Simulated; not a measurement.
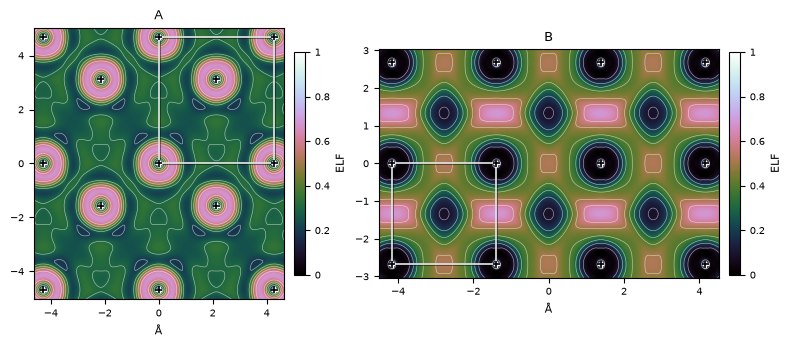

The ELF of 2 systems, each on a plane through atoms (crosses mark nuclei in the plane).

Computed with an electronic-structure code, Kohn-Sham DFT of a periodic cell, r2SCAN, built-in PAW.

System 1: Ru, the (110) plane of the conventional cell. Space group P6₃/mmc; computed pressure about −2 GPa in this cell.

```
Ru
1.0
     2.70580    0.00000    0.00000
    -1.35290    2.34329    0.00000
     0.00000    0.00000    4.28190
Ru
2
Direct
  0.66667 0.33333 0.75000
  0.33333 0.66667 0.25000
```

System 2: Ge, the (010) plane of the conventional cell. Space group Cmmm; a cell that goes back to a database of computed crystals (as listed there, or changed since), not necessarily the ambient phase.

**Match each panel to its system.**

Panel A is system 1, Ru: the plane holds Ru. Ru–Ru (2.65 Å): the ELF is about 0.35 at the midpoint. Panel B is system 2, Ge: the plane holds Ge. Ge–Ge (2.68 Å): the ELF peaks at about 0.70 between the atoms.

Run times: of two timed runs behind this (r2SCAN single point), the shorter took 3.7 s of wall time and the longer 12 s, on 1 to 2 threads of Intel Xeon at 2.3 GHz or Intel Xeon at 2.5 GHz (Skylake/Cascade Lake). The hosts were shared, so the times are rough. The program was a development build.
